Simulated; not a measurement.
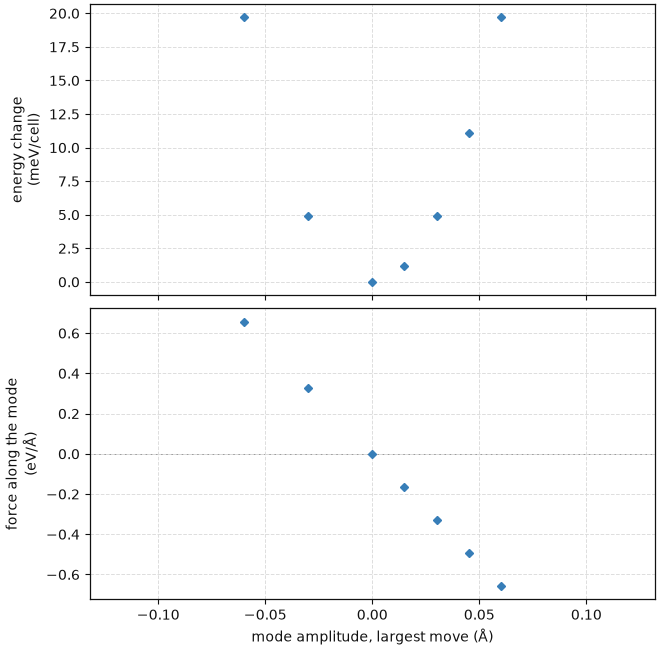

The picture above shows the energy change and force along the mode against mode amplitude for Al₂Cu, space group I4/mcm (No. 140).

Structure:
```
CELL_PARAMETERS angstrom
-2.99655 2.99655 2.41392
2.99655 -2.99655 2.41392
2.99655 2.99655 -2.41392
ATOMIC_POSITIONS crystal
Al 0.15932 0.65932 0.81864
Al 0.65932 0.84068 0.50000
Al 0.84068 0.34068 0.18136
Al 0.34068 0.15932 0.50000
Cu 0.75000 0.75000 0.00000
Cu 0.25000 0.25000 0.00000
```

Displacement pattern for amplitude 1 (x, y, z for each atom, in the order of the cell):
```json
{"atom": "Al1", "x": "0.00", "y": "0.00", "z": "0.34"}
{"atom": "Al2", "x": "0.00", "y": "0.00", "z": "0.34"}
{"atom": "Al3", "x": "0.00", "y": "0.00", "z": "-0.34"}
{"atom": "Al4", "x": "0.00", "y": "0.00", "z": "-0.34"}
{"atom": "Cu5", "x": "-1.00", "y": "0.00", "z": "0.00"}
{"atom": "Cu6", "x": "1.00", "y": "0.00", "z": "0.00"}
```

Method: a normal mode of the cell frozen into a crystal at growing amplitude, by plane-wave density functional theory with PAW datasets, free energies less that of the undisturbed cell; scalar-relativistic. Level: PBEsol, no spin polarisation.

- wave cutoff: 420 eV
- k mesh: 12×12×12
- occupations: Gaussian
- smearing width: 0.15 eV
- k shift: (0, 0, 0) (mesh steps)
- start: relaxed

The points at mode amplitude −0.09, −0.03, 0.06 and 0.12 follow from computed ones by symmetry.

The points at mode amplitude −0.120 Å, −0.090 Å, 0.075 Å, 0.090 Å, 0.105 Å and 0.120 Å are left out of the plot. What values does the calculation give there?

```tsv
mode amplitude, largest move (Å)	energy change (meV/cell)	force along the mode (eV/Å)
-0.120	79.1	1.32
-0.090	44.4	0.99
0.075	30.8	-0.82
0.090	44.4	-0.99
0.105	60.5	-1.16
0.120	79.1	-1.32
```

Run times: 9 of the runs behind this (PBEsol single point; inputs of 6 atoms) needed 15 to 58 s of wall time each (median 43 s), on 2 threads of Arm Neoverse V1. Launch command: `dft run input.yaml --threads 2 --pin off --max-ram 5120MiB --backend cpu --events-out ev --progress --plain --runs-dir out`. The hosts were shared with other jobs. The program was a development build.
